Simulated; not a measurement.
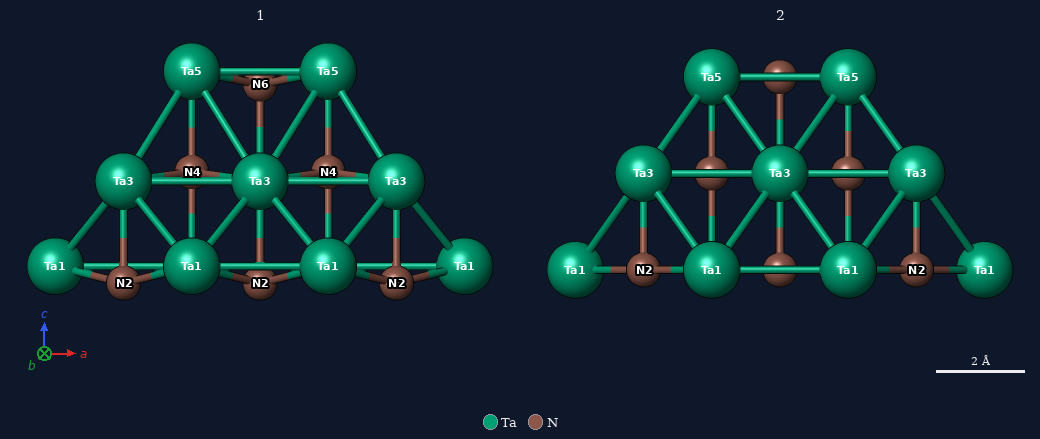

Two geometries of a slab of composition TaN (cut from the Fm-3m phase), drawn at one scale. One is the start of a relaxation, the other its converged end. Style: ball-and-stick. Shown: the atoms within 5.0 Å of the atom that moves most (axes of the 2 × 2 repeat of the cell, outlined in the plane, without the vacuum), along the b axis.

Level of theory: DFT PBE, scalar-relativistic, plane waves, PAW. Settings: plane-wave cutoff 420 eV; k-point mesh 11 × 11 × 1; occupations gaussian; smearing width 0.1 eV; no spin polarisation; dipole correction; atoms relaxed in a fixed cell; force threshold 0.02 eV/Å; at most 60 steps.

Question: Which geometry has the lower energy?

Answer: Structure 1 is the relaxed one. Case: (1 0 0) slab, atoms relaxed. The slab is the (1 0 0) face of TaN. After 7 geometry steps the energy has fallen by 1.101 eV per cell of the calculation. The largest force component goes from 2.2 to 0.015 eV/Å. The largest moves relative to the layer's centre, 0.30 Å, are those of N2 and N12. N2 goes along the normal (−c). By element the largest moves are N 0.30 Å, Ta 0.18 Å. The lattice vectors keep their values. Among the contacts that change: Ta3–Ta5 3.123 → 3.351 Å, Ta1–Ta3 3.123 → 2.941 Å, N2–Ta3 2.209 → 2.329 Å, N4–Ta5 2.209 → 2.307 Å. Bond angles that change, for instance: Ta1–N2–Ta1 180.0° → 160.2°, Ta3–N4–Ta3 180.0° → 169.0°, Ta1–N2–Ta3 90.0° → 80.1°.

Cost: the PBE relaxation behind this (12 atoms in its input) took 4 min of wall time on one thread of AMD EPYC 7R43 (Zen 3), with a peak memory of 0.66 GiB. The command was `dft run input.yaml --threads 1 --pin off --max-ram 2560MiB --backend cpu --events-out ev --progress --plain --runs-dir out`. The host was shared, and the program was a development build.
